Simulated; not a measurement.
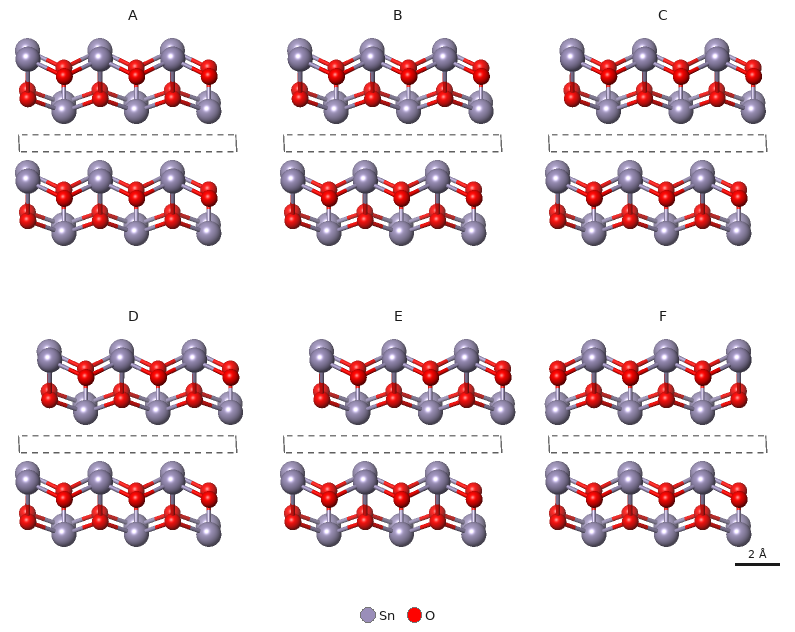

A scan of solid SnO (Pmn2_1) along one coordinate. The picture is a ball-and-stick view of the layers on both sides of the dashed plane, seen from the side, nearly along that plane.

Method: DFT PBEsol, scalar-relativistic, plane waves, PAW. Settings: plane-wave cutoff 420 eV; k-point mesh 6 × 8 × 3; occupations gaussian; smearing width 0.05 eV; no spin polarisation. Energies (free energies at the smearing named) are counted from the cell as listed in its source, which wasn't relaxed.

### What is being scanned?

The crystal above a cut along the (0 1 0) plane of the conventional cell (between a plane of Sn below and one of Sn above, 3.04 Å apart) is slid rigidly by fractions of an in-plane lattice vector 3.36 Å long (a generalised stacking fault). In the frames the slip is 0.00 (A), 0.10 (B), 0.20 (C), 0.30 (D), 0.40 (E), 0.50 (F). One cut stands in each cell, which starts 11.3 Å high; nothing is relaxed, and the dashed outline marks the cut. Their energies are 0.0 mJ/m², 2.0 mJ/m², 8.5 mJ/m², 18.8 mJ/m², 30.8 mJ/m², 36.7 mJ/m².

Limits of the set-up: without a dispersion correction the spacing of layers or molecules that only dispersion holds together is unreliable.

Timing: 6 of the runs behind this (PBEsol single point; inputs of 8 atoms) took 5.6 to 8.7 s of wall time each (median 8.4 s), on 2 threads of Intel Xeon 6975P-C (Granite Rapids). Launch command: `dft run input.yaml --threads 2 --pin off --max-ram 5120MiB --backend cpu --events-out ev --progress --plain --runs-dir out`. The hosts were shared, and the program was a development build.
